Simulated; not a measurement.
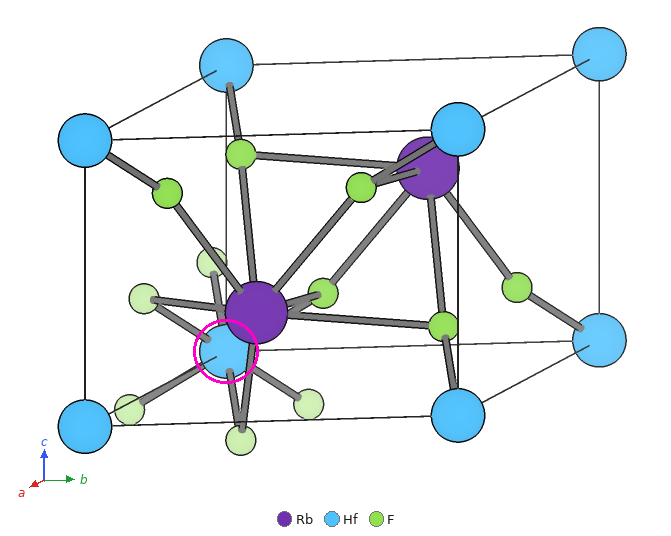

Structure drawing (ball-and-stick), viewed slightly off an axis. The frame is the conventional unit cell; atoms at its boundary are shown with their periodic copies. The neighbours of the ringed atom that lie outside the box are added in fainter colours.

Size of the cell: a = 6.04 Å, b = 6.04 Å, c = 4.70 Å, α = 90.00°, β = 90.00°, γ = 120.00°.

Sticks mark F–Hf up to 2.52 Å, F–Rb up to 3.60 Å (cut-off distances).

**What composition does the cell have?**

Rb2HfF6. The cell holds 2 Rb, 1 Hf, 6 F, counting shared atoms by their share.

**Which atom does the ring mark, and what are its neighbours?**

It is the only hafnium atom in the cell, bonded to six F in an octahedral arrangement at about 2.0 Å.

**Name the space group.**

P-3m1 (No. 164), with Rb on 2d, Hf on 1a and F on 6i.

**What is the topology of the bonding, in broad terms?**

With all bonds counted the structure is a three-dimensional framework. Leaving out the bonds to Rb, what remains is separate HfF6 groups.

Provenance: a structure listed in the Materials Project. Earlier steps of the study, as a rule a relaxation of our own, may have changed the cell and positions, so they can lie some per cent off the listed ones. It was run through an electronic-structure code as a DFT input.

Cost: the r2SCAN+rVV10 single point behind this (9 atoms in its input) took 14 s of wall time on 4 threads of Arm Neoverse V1, with a peak memory of 1.1 GiB. The command was `dft run input.yaml --threads 4 --pin off --max-ram 4608MiB --backend cpu --events-out ev --progress --plain --runs-dir out`. The host was shared, and the program was a development build.
